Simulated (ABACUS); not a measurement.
**Run report: NiSi2, single-point calculation at one volume of an equation of state (part 3 of 3)**

Continued. System: NiSi2 (Fm-3m, 3 atoms in the cell). Method: Kohn-Sham DFT of a periodic cell, PBE, PseudoDojo NC SR 0.4.1 PBE standard, spin-polarised (ABACUS 3.10.1); cutoff 1360.57 eV, 9×9×9 k-mesh, fermi-dirac of 0.05 eV, collinear spins. The structure derives from an entry of the Crystallography Open Database. It belongs to a series of runs on one base structure; here: volume scaled by 0.96.

Geometry of the input (Å; fractional positions):
```
0.0000  2.6665  2.6665
2.6665  0.0000  2.6665
2.6665  2.6665  0.0000
Ni 0.0000  0.0000  0.0000
Si 0.7500  0.7500  0.7500
Si 0.2500  0.2500  0.2500
```

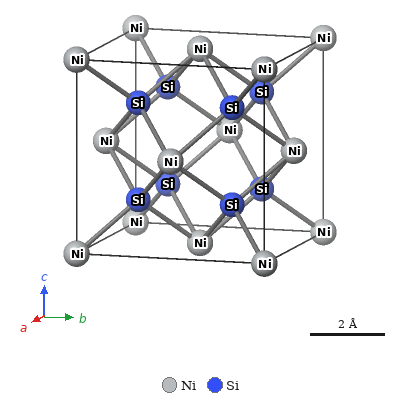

**Figure 1.** The structure (ball-and-stick view of the cell 4 times as large as that of the calculation, set on its symmetry axes, seen slightly off an axis).

Key numbers:

- outcome: converged
- space group (tolerance 0.01 Å): Fm-3m (225)
- electrons treated: 26
- free energy: −4796.6967 eV
- Fermi energy: 14.210 eV
- gap on the k-point mesh: none (metallic)
- net moment of the cell: 0.00 μB
- integrated absolute moment: 0.00 μB
- pressure: 12.73 GPa
- largest force (length of the vector): under 0.001 eV/Å
- hardware: 4 threads of AMD EPYC (Zen 5), 24 GiB of memory available, shared host

Points of doubt noted for this run: home made orbitals. The cell is under a pressure of 12.7 GPa at this level, so it is not at its volume of zero pressure.
